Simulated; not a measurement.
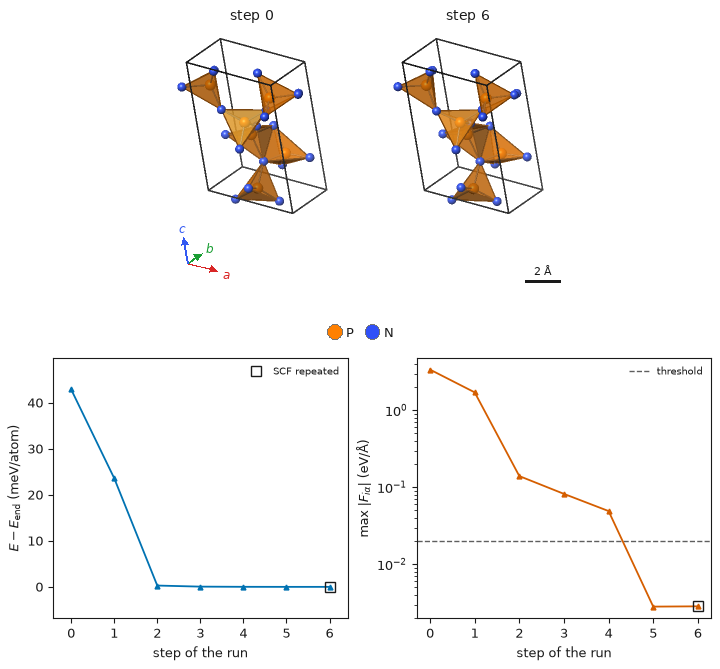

First and last geometry of a relaxation of solid P₃N₅ (set up in Cc), with the history of the run. A polyhedral model of the cell of the calculation (origin shifted), seen slightly off an axis.

Level of theory: DFT, PBE, plane-wave PAW, default files, scalar-relativistic. (plane-wave cutoff 420 eV; k-point mesh 6 × 6 × 4; occupations fermi dirac; smearing width 0.01 eV; no spin polarisation; atoms relaxed in a fixed cell; force threshold 0.02 eV/Å; at most 60 steps)

**Did the run converge, and what did it change?**

It converged. The largest moves, 0.22 Å, are those of N atoms. By element the largest moves are N 0.22 Å, P 0.03 Å. The lattice vectors keep their values. Some distances before and after: N–P 1.600 → 1.553 Å, N–P 1.507 → 1.548 Å, N–P 1.639 → 1.672 Å, N–P 1.745 → 1.715 Å. Among the angles between lasting bonds that change: P–N–P 143.2° → 134.8°, N–P–N 107.3° → 113.2°, N–P–N 110.5° → 116.1°. The space group stays Cc (No. 9). After 5 accepted moves (6 points after the start) the energy has fallen by 42.9 meV per atom. The largest force component goes from 3.4 to 0.0028 eV/Å. 1 step only repeated the SCF at the same geometry.

The run behind this (16 atoms in its input) took 2.1 min of wall time on 4 threads of Arm Neoverse N1, with a peak memory of 0.85 GiB. Launch command: `dft run input.yaml --threads 4 --pin off --max-ram 8192MiB --backend cpu --events-out ev --progress --plain --runs-dir out`. The host was shared with other jobs. The program was a development build.
